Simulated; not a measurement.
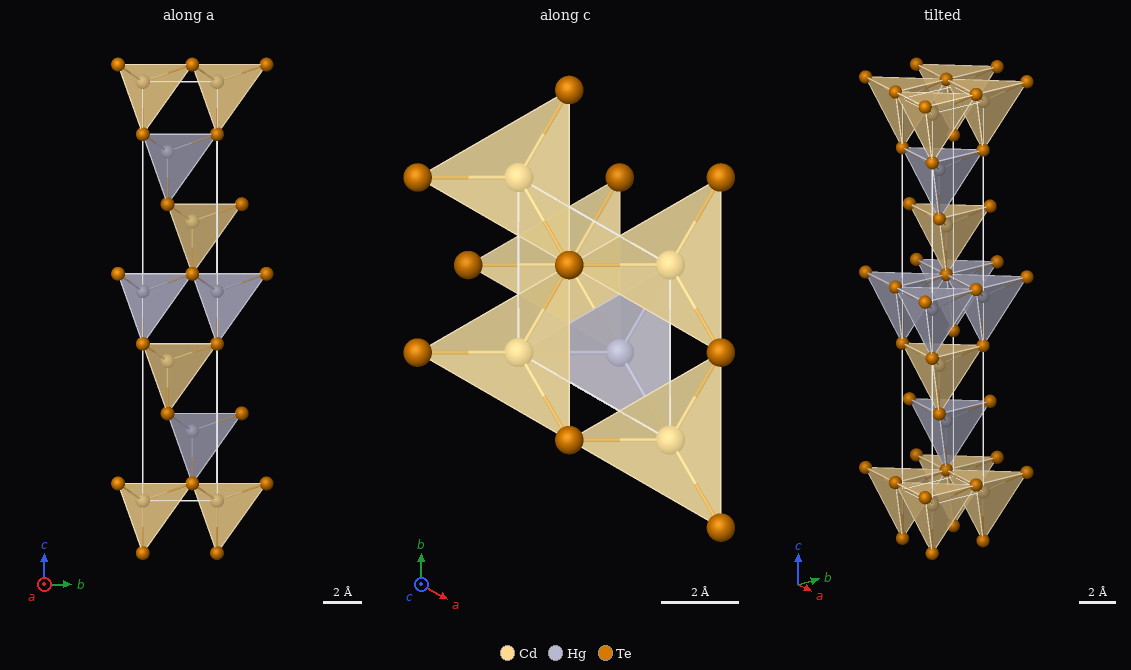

Polyhedral representation of a periodic structure, projected along the a axis, along the c axis and slightly off an axis. The edges of the conventional unit cell are marked. Some neighbours outside the box are added. Cell: a = 4.600 Å, b = 4.600 Å, c = 22.484 Å, α = 90.00°, β = 90.00°, γ = 120.00°.

What is this?

The material is CdHgTe₂. The symmetry is that of R3m (No. 160), on a rhombohedral (trigonal R) lattice. The cell has 12 atoms, namely 3 Cd, 3 Hg, 6 Te. The polyhedra are CdTe4 tetrahedra and HgTe4 tetrahedra; they share corners. About every Cd there are four Te in a tetrahedral arrangement at about 2.8 Å. Hg is linked to four Te in a tetrahedral arrangement at about 2.8 Å. Te takes two kinds of site: 3a with three Hg and one Cd in a tetrahedral arrangement (about 2.8 Å to Hg, 2.8 Å to Cd); 3a with three Cd and one Hg in a tetrahedral arrangement (about 2.8 Å to Cd, 2.8 Å to Hg). The bonds build a three-dimensional framework.

Provenance: a structure listed in the Materials Project. Atoms and cell were optimised with DFT PBEsol, scalar-relativistic, plane waves, PAW.

The PBEsol cell relaxation behind this (4 atoms in its input) took 45 s of wall time on 4 threads of Arm Neoverse V2, with a peak memory of 0.67 GiB. Command: `dft run input.yaml --threads 4 --pin off --max-ram 9216MiB --backend cpu --events-out ev --progress --plain --runs-dir out`. The host was shared with other jobs. The program was a development build.
